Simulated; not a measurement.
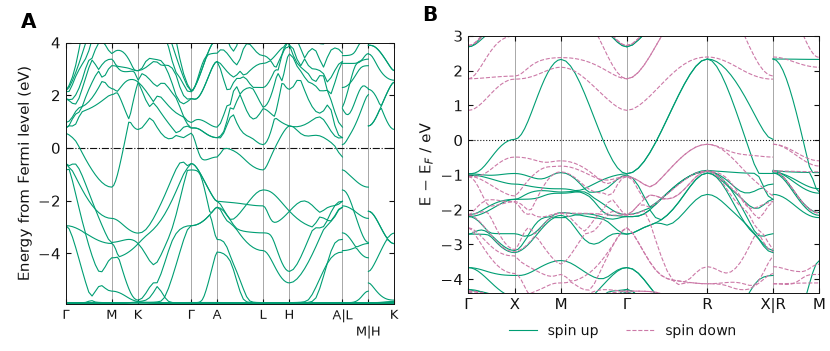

Two computed band structures (energies from the Fermi level, put mid-gap where there is a gap).

### Match each plot to its system.
1. LaCoO₃, space group Pm-3m, 5 atoms in the cell, perovskite type; PBE+U, the program
2. LuAl₂Ge₂, space group P-3m1, 5 atoms in the cell, LuAl2Ge2 type; r2SCAN, the program

A is 2 (LuAl₂Ge₂: metal, path Γ–M–K–Γ–A–L–H–A|L–M|H–K); B is 1 (LaCoO₃: half-metal, path Γ–X–M–Γ–R–X|R–M).

Run times: of two timed runs behind this, the shorter took 19 s of wall time and the longer 31 s, on 4 threads of Intel Xeon 6975P-C (Granite Rapids) or Intel Xeon Platinum 8488C (Sapphire Rapids). Shared hosts; development build.
